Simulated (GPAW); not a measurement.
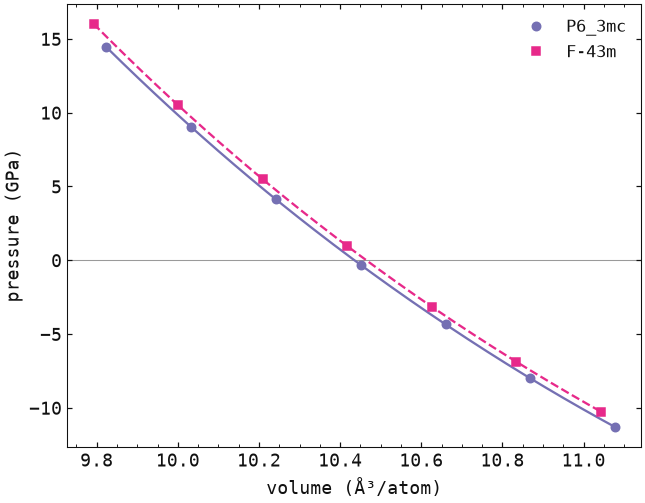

The plot gives the computed pressure against volume, with one curve for each structure, for AlN.

Method: PAW DFT in plane waves, on a grid or in atomic orbitals, no spin polarisation; energies at scaled volumes of the given cell, shape and fractions fixed, counted from the fit's minimum, third-order Birch-Murnaghan fit (GPAW 26.7.0). Level: r2SCAN.

- occupations: Fermi–Dirac
- smearing width: 0.05 eV
- potentials: GPAW PAW data sets (gpaw data 1.2.1)
- wave cutoff: 800 eV

Settings that differ: P6_3mc: k mesh 8×8×5; F-43m: k mesh 10×10×10.

The numbers behind the figure:

P6_3mc:
```json
{"volume (Å³/atom)": "9.82", "pressure (GPa)": "14.44"}
{"volume (Å³/atom)": "10.03", "pressure (GPa)": "9.03"}
{"volume (Å³/atom)": "10.24", "pressure (GPa)": "4.12"}
{"volume (Å³/atom)": "10.45", "pressure (GPa)": "-0.32"}
{"volume (Å³/atom)": "10.66", "pressure (GPa)": "-4.35"}
{"volume (Å³/atom)": "10.87", "pressure (GPa)": "-8.01"}
{"volume (Å³/atom)": "11.08", "pressure (GPa)": "-11.31"}
```

F-43m:
```json
{"volume (Å³/atom)": "9.79", "pressure (GPa)": "16.02"}
{"volume (Å³/atom)": "10.00", "pressure (GPa)": "10.50"}
{"volume (Å³/atom)": "10.21", "pressure (GPa)": "5.49"}
{"volume (Å³/atom)": "10.42", "pressure (GPa)": "0.96"}
{"volume (Å³/atom)": "10.63", "pressure (GPa)": "-3.15"}
{"volume (Å³/atom)": "10.83", "pressure (GPa)": "-6.88"}
{"volume (Å³/atom)": "11.04", "pressure (GPa)": "-10.26"}
```

Caveats: the atomic fractions, and in a volume scan the shape, are frozen while scaling, which makes layered, chain and framework solids too stiff.

Time and hardware: of two timed runs behind this (r2SCAN equation of state; inputs of 2 to 4 atoms), the shorter took 2.2 min of wall time and the longer 3.5 min, on 1 to 4 threads or MPI ranks of Arm Neoverse V2. The hosts were shared, so the times are rough.
